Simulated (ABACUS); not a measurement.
# Electronic-structure run, with input and output: GaN

System: GaN (2 atoms in the cell).
Method: Kohn-Sham DFT of a periodic cell, PBE, unnamed-code NC PBE, no spin polarisation (ABACUS 3.10.1).

The structure derives from a Materials Project entry. It belongs to a series of runs on one base structure; here: bands on the converged density.

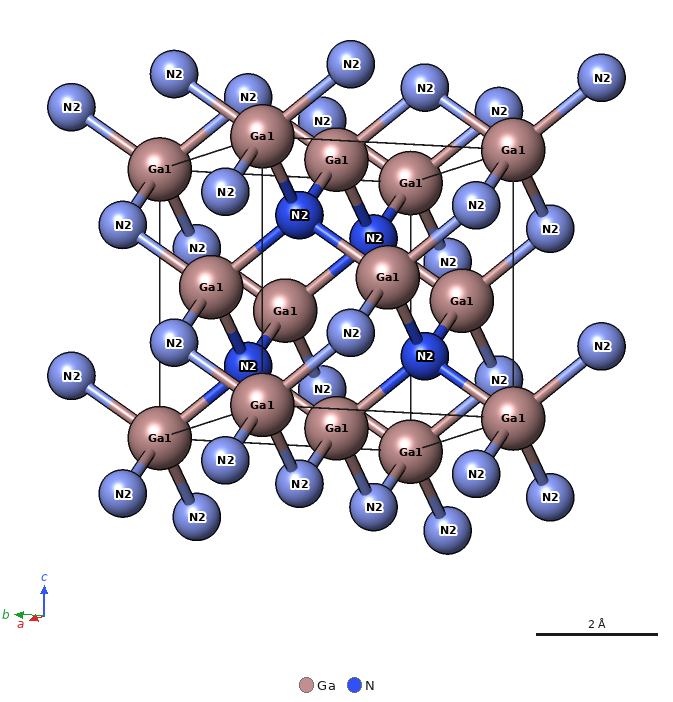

Fig. 1: The structure as given in the input (ball-and-stick view of the cell 4 times as large as that of the calculation, set on its symmetry axes, seen at an oblique angle; neighbours outside the cell are drawn fainter; atoms are numbered from 1 in the order of the input). Near neighbours in the crystal (not all of them lie inside the picture): Ga has 4 N at 1.95 Å; N has 4 Ga at 1.95 Å.

Key numbers

- outcome: converged
- space group (tolerance 0.01 Å): F-43m (216)
- electrons treated: 18
- Fermi energy of the self-consistent step: 11.488 eV
- gap on the band path: 1.74 eV
- hardware: 4 threads of Intel Xeon @ 2.50GHz (Skylake/Cascade Lake), 16 GiB of memory available, shared host
- wall time: 24 s (CPU time 96 s)
- peak memory: 0.36 GiB

Input file
```
INPUT_PARAMETERS
suffix              GaN
calculation         nscf
basis_type          pw
pseudo_dir          ./
symmetry            -1
dft_functional      pbe
ecutwfc             92.0
pseudo_rcut         10
nspin               1
nbands              19
ks_solver           dav
smearing_method     fd
smearing_sigma      0.00367493
scf_thr             1e-08
scf_nmax            100
mixing_type         broyden
mixing_beta         0.7
init_chg            file
pw_diag_thr         1e-07
out_band            1
kpar                4
```

File STRU
```
ATOMIC_SPECIES
Ga 69.7230 Ga.upf
N 14.0070 N.upf

LATTICE_CONSTANT
1.8897261246

LATTICE_VECTORS
-2.2535006075 0.0000000000 2.2535006075
0.0000000000 2.2535006075 2.2535006075
-2.2535006075 2.2535006075 0.0000000000

ATOMIC_POSITIONS
Direct

Ga
0.0
1
0.0000000000 0.0000000000 0.0000000000 1 1 1

N
0.0
1
0.7500000000 0.7500000000 0.7500000000 1 1 1
```

File KPT
```
K_POINTS
12
Line
0.00000000 0.00000000 0.00000000 10 // G
0.50000000 0.00000000 0.50000000 10 // X
0.50000000 0.25000000 0.75000000 10 // W
0.37500000 0.37500000 0.75000000 10 // K
0.00000000 0.00000000 0.00000000 10 // G
0.50000000 0.50000000 0.50000000 10 // L
0.62500000 0.25000000 0.62500000 10 // U
0.50000000 0.25000000 0.75000000 10 // W
0.50000000 0.50000000 0.50000000 10 // L
0.37500000 0.37500000 0.75000000 1 // K
0.62500000 0.25000000 0.62500000 10 // U
0.50000000 0.00000000 0.50000000 1 // X
```

Run as:
```bash
OMP_NUM_THREADS=1 mpirun -np 4 abacus > log
```

The program's output
```
ABACUS v3.10.1

               Atomic-orbital Based Ab-initio Computation at UStc

 ------------------------------------------------------------------------------------

 READING GENERAL INFORMATION
                           global_out_dir = OUT.GaN/
                           global_in_card = INPUT
                               pseudo_dir = ./
                              orbital_dir =
                                    DSIZE = 4
                                    GSIZE = 1

 READING UNITCELL INFORMATION
                                    ntype = 2
                  lattice constant (Bohr) = 1.88973
              lattice constant (Angstrom) = 1

 READING ATOM TYPE 1
                               atom label = Ga
                      L=0, number of zeta = 1
                      L=1, number of zeta = 1
                      L=2, number of zeta = 1
             number of atom for this type = 1

 READING ATOM TYPE 2
                               atom label = N
                      L=0, number of zeta = 1
                      L=1, number of zeta = 1
                      L=2, number of zeta = 1
             number of atom for this type = 1

                        TOTAL ATOM NUMBER = 2
DIRECT COORDINATES
    atom                   x                   y                   z     mag                  vx                  vy                  vz
taud_Ga1            0.0000000000        0.0000000000        0.0000000000  0.0000        0.0000000000        0.0000000000        0.0000000000
taud_N1            0.7500000000        0.7500000000        0.7500000000  0.0000        0.0000000000        0.0000000000        0.0000000000

                          Volume (Bohr^3) = 154.454
                             Volume (A^3) = 22.8877

 Lattice vectors: (Cartesian coordinate: in unit of a_0)
              -2.2535                  +0             +2.2535
                   +0             +2.2535             +2.2535
              -2.2535             +2.2535                  +0
 Reciprocal vectors: (Cartesian coordinate: in unit of 2 pi/a_0)
            -0.221877           -0.221877           +0.221877
            +0.221877           +0.221877           +0.221877
            -0.221877           +0.221877           -0.221877
 The esolver type has been set to : ksdft_pw

                PAO radial cut off (Bohr) = 10

 Read in pseudopotential file is Ga.upf
                     pseudopotential type = NC
          exchange-correlation functional = PBE
                 nonlocal core correction = 1
                        valence electrons = 13
                                     lmax = 2
                           number of zeta = 3
                     number of projectors = 6
                           L of projector = 0
                           L of projector = 0
                           L of projector = 1
                           L of projector = 1
                           L of projector = 2
                           L of projector = 2
                PAO radial cut off (Bohr) = 10

 Read in pseudopotential file is N.upf
                     pseudopotential type = NC
          exchange-correlation functional = PBE
                 nonlocal core correction = 1
                        valence electrons = 5
                                     lmax = 1
                           number of zeta = 2
                     number of projectors = 4
                           L of projector = 0
                           L of projector = 0
                           L of projector = 1
                           L of projector = 1
     initial pseudo atomic orbital number = 13

 SETUP THE ELECTRONS NUMBER
            electron number of element Ga = 13
      total electron number of element Ga = 13
             electron number of element N = 5
       total electron number of element N = 5
            AUTOSET number of electrons:  = 18
                           occupied bands = 9
                                   NBANDS = 19
                                   NLOCAL = 18

%%%%%%%%%%%%%%%%%%%%%%%%%%%%%%%%%%%%%%%%%%%%%%%%%%%%%%%%%%%%%%%%%%%%%%%%%%%%%%%%%%%%%%%%%%%%%%%%%%%%%%%%%%
 Warning: the number of valence electrons in pseudopotential > 3 for Ga: [Ar] 3d10 4s2 4p1
 Pseudopotentials with additional electrons can yield (more) accurate outcomes, but may be less efficient.
 If you're confident that your chosen pseudopotential is appropriate, you can safely ignore this warning.
%%%%%%%%%%%%%%%%%%%%%%%%%%%%%%%%%%%%%%%%%%%%%%%%%%%%%%%%%%%%%%%%%%%%%%%%%%%%%%%%%%%%%%%%%%%%%%%%%%%%%%%%%%

 SETUP THE PLANE WAVE BASIS
 energy cutoff for charge/potential (unit:Ry) = 368
            fft grid for charge/potential = [ 40, 40, 40 ]
                        fft grid division = [ 1, 1, 1 ]
        big fft grid for charge/potential = [ 40, 40, 40 ]
                                     nbxx = 64000
                                     nrxx = 64000

 SETUP PLANE WAVES FOR CHARGE/POTENTIAL
                    number of plane waves = 18499
                         number of sticks = 925

 PARALLEL PW FOR CHARGE/POTENTIAL
     PROC   COLUMNS(POT)             PW
        1            925          18499
 --------------- sum -------------------
        1            925          18499
                            number of |g| = 228
                                  max |g| = 33.2791
                                  min |g| = 0

----------- Double Check Mixing Parameters Begin ------------
mixing_type: broyden
mixing_beta: 0.7
mixing_gg0: 1
mixing_gg0_min: 0.1
mixing_ndim: 8
----------- Double Check Mixing Parameters End ------------

 SETUP K-POINTS
                                    nspin = 1
                                   nkstot = 102
K-POINTS DIRECT COORDINATES
 KPOINTS    DIRECT_X    DIRECT_Y    DIRECT_Z  WEIGHT
       1  0.00000000  0.00000000  0.00000000  1.0000
       2  0.05000000  0.00000000  0.05000000  1.0000
       3  0.10000000  0.00000000  0.10000000  1.0000
       4  0.15000000  0.00000000  0.15000000  1.0000
       5  0.20000000  0.00000000  0.20000000  1.0000
       6  0.25000000  0.00000000  0.25000000  1.0000
       7  0.30000000  0.00000000  0.30000000  1.0000
       8  0.35000000  0.00000000  0.35000000  1.0000
       9  0.40000000  0.00000000  0.40000000  1.0000
      10  0.45000000  0.00000000  0.45000000  1.0000
      11  0.50000000  0.00000000  0.50000000  1.0000
      12  0.50000000  0.02500000  0.52500000  1.0000
      13  0.50000000  0.05000000  0.55000000  1.0000
      14  0.50000000  0.07500000  0.57500000  1.0000
      15  0.50000000  0.10000000  0.60000000  1.0000
      16  0.50000000  0.12500000  0.62500000  1.0000
      17  0.50000000  0.15000000  0.65000000  1.0000
      18  0.50000000  0.17500000  0.67500000  1.0000
      19  0.50000000  0.20000000  0.70000000  1.0000
      20  0.50000000  0.22500000  0.72500000  1.0000
      21  0.50000000  0.25000000  0.75000000  1.0000
      22  0.48750000  0.26250000  0.75000000  1.0000
      23  0.47500000  0.27500000  0.75000000  1.0000
      24  0.46250000  0.28750000  0.75000000  1.0000
      25  0.45000000  0.30000000  0.75000000  1.0000
      26  0.43750000  0.31250000  0.75000000  1.0000
      27  0.42500000  0.32500000  0.75000000  1.0000
      28  0.41250000  0.33750000  0.75000000  1.0000
      29  0.40000000  0.35000000  0.75000000  1.0000
      30  0.38750000  0.36250000  0.75000000  1.0000
[... 72 further k points ...]

           k-point number in this process = 26
       minimum distributed K point number = 25

[... K-POINTS CARTESIAN COORDINATES: 26 rows ...]

[... K-POINTS DIRECT COORDINATES: 26 rows ...]

 SETUP PLANE WAVES FOR WAVE FUNCTIONS
     energy cutoff for wavefunc (unit:Ry) = 92
              fft grid for wave functions = [ 40, 40, 40 ]
                    number of plane waves = 2891
                         number of sticks = 265

 PARALLEL PW FOR WAVE FUNCTIONS
     PROC   COLUMNS(POT)             PW
        1            265           2891
 --------------- sum -------------------
        1            265           2891

 SETUP NONLOCAL PSEUDOPOTENTIALS IN PLANE WAVE BASIS
 Ga non-local projectors:
 projector 1 L=0
 projector 2 L=0
 projector 3 L=1
 projector 4 L=1
 projector 5 L=2
 projector 6 L=2
 N non-local projectors:
 projector 1 L=0
 projector 2 L=0
 projector 3 L=1
 projector 4 L=1
      TOTAL NUMBER OF NONLOCAL PROJECTORS = 26

 Init Non-Local PseudoPotential table :
 Init Non-Local-Pseudopotential done.

                                     npwx = 2313

 Make real space PAO into reciprocal space.
       max mesh points in Pseudopotential = 1001
     dq(describe PAO in reciprocal space) = 0.01
                                    max q = 1155

 number of pseudo atomic orbitals for Ga is 3
WARNING: norm of atomic wavefunction # 2 of atomic type Ga is 0.999997, renormalized
WARNING: norm of atomic wavefunction # 3 of atomic type Ga is 0.998668, renormalized

 number of pseudo atomic orbitals for N is 2
WARNING: norm of atomic wavefunction # 2 of atomic type N is 0.999999, renormalized

 -------------------------------------------
 NONSELF-CONSISTENT
 -------------------------------------------
                                 init_chg = file
 try to read charge from file
 Read in the charge density: OUT.GaN//GaN-CHARGE-DENSITY.restart

 PW ALGORITHM --------------- ION=   1  ELEC=   1--------------------------------
 k(1/102) Iter steps (avg)=10 threshold=1e-07
 k(2/102) Iter steps (avg)=13 threshold=1e-07
 k(3/102) Iter steps (avg)=11 threshold=1e-07
 k(4/102) Iter steps (avg)=10 threshold=1e-07
 k(5/102) Iter steps (avg)=10 threshold=1e-07
 k(6/102) Iter steps (avg)=10 threshold=1e-07
 k(7/102) Iter steps (avg)=15 threshold=1e-07
 k(8/102) Iter steps (avg)=18 threshold=1e-07
 k(9/102) Iter steps (avg)=19 threshold=1e-07
 k(10/102) Iter steps (avg)=18 threshold=1e-07
 k(11/102) Iter steps (avg)=16 threshold=1e-07
 k(12/102) Iter steps (avg)=16 threshold=1e-07
 k(13/102) Iter steps (avg)=18 threshold=1e-07
 k(14/102) Iter steps (avg)=19 threshold=1e-07
 k(15/102) Iter steps (avg)=23 threshold=1e-07
 k(16/102) Iter steps (avg)=23 threshold=1e-07
 k(17/102) Iter steps (avg)=19 threshold=1e-07
 k(18/102) Iter steps (avg)=23 threshold=1e-07
 k(19/102) Iter steps (avg)=25 threshold=1e-07
 k(20/102) Iter steps (avg)=20 threshold=1e-07
 k(21/102) Iter steps (avg)=21 threshold=1e-07
 k(22/102) Iter steps (avg)=25 threshold=1e-07
 k(23/102) Iter steps (avg)=19 threshold=1e-07
 k(24/102) Iter steps (avg)=19 threshold=1e-07
 k(25/102) Iter steps (avg)=19 threshold=1e-07
 k(26/102) Iter steps (avg)=17 threshold=1e-07
[... levels at 26 k points of this process ...]

 Density error is 0.00000000000
                          Error Threshold = 1.00000000000e-07
----------------------------------------------------------
     Energy           Rydberg                 eV
----------------------------------------------------------
 E_KohnSham     -174.6831538703      -2376.6862372462
 E_KS(sigma->0) -174.6831538701      -2376.6862372440
 E_Harris       -174.6831538703      -2376.6862372462
 E_band         0.7425794474         10.1033117018
 E_one_elec     -52.6180863810       -715.9057926373
 E_Hartree      43.7126112640        594.7405876488
 E_xc           -49.1033616367       -668.0855092139
 E_Ewald        -116.6743171162      -1587.4355230394
 E_entropy(-TS) -0.0000000003        -0.0000000044
 E_descf        0.0000000000         0.0000000000
 E_exx          0.0000000000         0.0000000000
 E_Fermi        0.8452776766         11.5005927946
----------------------------------------------------------

 charge density convergence is achieved
 final etot is -2376.6862372 eV
 EFERMI = 11.500592795 eV

 STATE ENERGY(eV) AND OCCUPATIONS    NSPIN == 1
 1/26 kpoint (Cartesian) = 0.0000 0.0000 0.0000 (2277 pws)
       1       -5.33347      0.0196078
       2       -2.97968      0.0196078
       3       -2.97968      0.0196078
       4       -2.97968      0.0196078
       5       -2.67312      0.0196078
       6       -2.67312      0.0196078
       7        10.5950      0.0196078
       8        10.5950      0.0196078
       9        10.5950      0.0196078
      10        12.3329    1.15561e-09
      11        20.9020    4.29312e-84
      12        20.9020    4.29312e-84
      13        20.9020    4.29312e-84
      14        28.1925        0.00000
      15        29.3932        0.00000
      16        29.3932        0.00000
      17        29.3932        0.00000
      18        30.2977        0.00000
      19        30.2977        0.00000

 2/26 kpoint (Cartesian) = -0.022188 0.0000 0.0000 (2277 pws)
       1       -5.29644      0.0196078
       2       -2.97324      0.0196078
       3       -2.97324      0.0196078
       4       -2.97059      0.0196078
       5       -2.67597      0.0196078
       6       -2.67128      0.0196078
       7        10.2196      0.0196078
       8        10.5124      0.0196078
       9        10.5124      0.0196078
      10        12.7202    5.00357e-13
      11        20.6648    4.93421e-82
      12        20.9862    7.96395e-85
      13        20.9862    7.96395e-85
      14        27.7764        0.00000
      15        28.6661        0.00000
      16        29.5672        0.00000
      17        29.5672        0.00000
      18        30.3572        0.00000
      19        31.3595        0.00000

 3/26 kpoint (Cartesian) = -0.044375 0.0000 0.0000 (2305 pws)
       1       -5.19023      0.0196078
       2       -2.95435      0.0196078
       3       -2.95435      0.0196078
       4       -2.94057      0.0196078
       5       -2.68283      0.0196078
       6       -2.66594      0.0196078
       7        9.50151      0.0196078
       8        10.2798      0.0196078
       9        10.2798      0.0196078
      10        13.4597    1.88909e-19
      11        20.0676    7.59632e-77
      12        21.2276    6.37884e-87
      13        21.2276    6.37884e-87
      14        25.9830        0.00000
      15        29.5991        0.00000
      16        30.0829        0.00000
      17        30.0829        0.00000
      18        30.5359        0.00000
      19        32.0244        0.00000

 4/26 kpoint (Cartesian) = -0.066563 0.0000 0.0000 (2297 pws)
       1       -5.03023      0.0196078
       2       -2.92430      0.0196078
       3       -2.92430      0.0196078
       4       -2.88505      0.0196078
       5       -2.68445      0.0196078
       6       -2.65761      0.0196078
       7        8.72158      0.0196078
       8        9.93640      0.0196078
       9        9.93640      0.0196078
      10        14.2233    4.39636e-26
      11        19.3139    2.67466e-70
      12        21.5979        0.00000
      13        21.5979        0.00000
      14        24.3665        0.00000
      15        30.8339        0.00000
      16        30.9231        0.00000
      17        30.9231        0.00000
      18        30.9372        0.00000
      19        32.5037        0.00000

 5/26 kpoint (Cartesian) = -0.088751 0.0000 0.0000 (2285 pws)
       1       -4.84297      0.0196078
       2       -2.88528      0.0196078
       3       -2.88528      0.0196078
       4       -2.82612      0.0196078
       5       -2.64712      0.0196078
       6       -2.63582      0.0196078
       7        7.93858      0.0196078
       8        9.53107      0.0196078
       9        9.53107      0.0196078
      10        14.8556    1.41549e-31
      11        18.5712    7.55410e-64
      12        22.0630        0.00000
      13        22.0630        0.00000
      14        23.0771        0.00000
      15        31.2512        0.00000
      16        32.0599        0.00000
      17        32.0599        0.00000
      18        32.2183        0.00000
      19        33.2830        0.00000

 6/26 kpoint (Cartesian) = -0.11094 0.0000 0.0000 (2293 pws)
       1       -4.66252      0.0196078
       2       -2.84045      0.0196078
       3       -2.84045      0.0196078
       4       -2.81763      0.0196078
       5       -2.63548      0.0196078
       6       -2.45661      0.0196078
       7        7.16645      0.0196078
       8        9.11066      0.0196078
       9        9.11066      0.0196078
      10        15.1817    2.08346e-34
      11        17.9962    7.44836e-59
      12        22.2012        0.00000
      13        22.5887        0.00000
      14        22.5887        0.00000
      15        31.7865        0.00000
      16        32.8023        0.00000
      17        33.4554        0.00000
      18        33.4554        0.00000
      19        34.8708        0.00000

[... levels at 20 further k points ...]

 --------------------------------------------
 !FINAL_ETOT_IS -2376.686237246216 eV
 --------------------------------------------

 Output bands in file: OUT.GaN/BANDS_1.dat
```

Standard output
```
ABACUS v3.10.1

               Atomic-orbital Based Ab-initio Computation at UStc

%%%%%%%%%%%%%%%%%%%%%%%%%%%%%%%%%%%%%%%%%%%%%%%%%%%%%%%%%%%%%%%%%%%%%%%%%%%%%%%%%%%%%%%%%%%%%%%%%%%%%%%%%
 Warning: the number of valence electrons in pseudopotential > 3 for Ga: [Ar] 3d10 4s2 4p1
 Pseudopotentials with additional electrons can yield (more) accurate outcomes, but may be less efficient.
 If you're confident that your chosen pseudopotential is appropriate, you can safely ignore this warning.
%%%%%%%%%%%%%%%%%%%%%%%%%%%%%%%%%%%%%%%%%%%%%%%%%%%%%%%%%%%%%%%%%%%%%%%%%%%%%%%%%%%%%%%%%%%%%%%%%%%%%%%%%

 UNIFORM GRID DIM        : 40 * 40 * 40
 UNIFORM GRID DIM(BIG)   : 40 * 40 * 40
 ---------------------------------------------------------
 ---------------------------------------------------------
 SPIN    KPOINTS         PROCESSORS  THREADS
 1       102             4           4
 ---------------------------------------------------------
 Use plane wave basis
 ---------------------------------------------------------
 ELEMENT NATOM       XC
 Ga      1
 N       1
 ---------------------------------------------------------
 Initial plane wave basis and FFT box
 ---------------------------------------------------------
 -------------------------------------------
 NONSELF-CONSISTENT :
 -------------------------------------------
 START CHARGE      : file
 ITER       ETOT/eV          EDIFF/eV         DRHO     TIME/s
 DA1     -2.37668624e+03   0.00000000e+00   0.0000e+00  23.10
```
